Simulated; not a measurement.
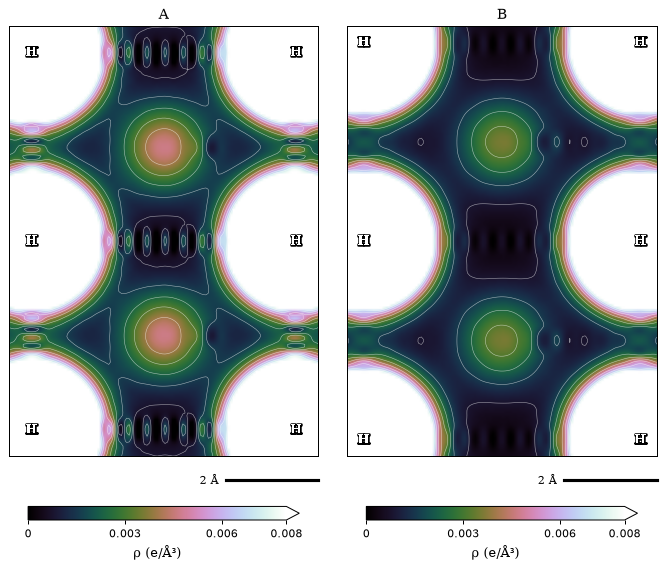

H. The valence electron density of two cells that differ in size, on the (010) plane of each (indices in the axes of the calculation cell), at one length scale and on one colour scale: B has 65.9 Å³ an atom and A 57.2.

Method: DFT PBE, scalar-relativistic, plane waves, PAW.

What changes from the larger cell to the smaller?

From the larger cell to the smaller, one H–H contact goes from 4.28 to 4.07 Å, and the density at its midpoint from 0.002 to 0.003 e/Å³; the pressure goes from 0.0 to 0.0 GPa; the Kohn–Sham gap goes from 6.8 eV to 6.7 eV.

Of two timed runs behind this (PBE single point; inputs of 2 atoms), the shorter needed 16 s of wall time and the longer 17 s, on one thread of Arm Neoverse V1. The hosts were shared with other jobs. The program was a development build.
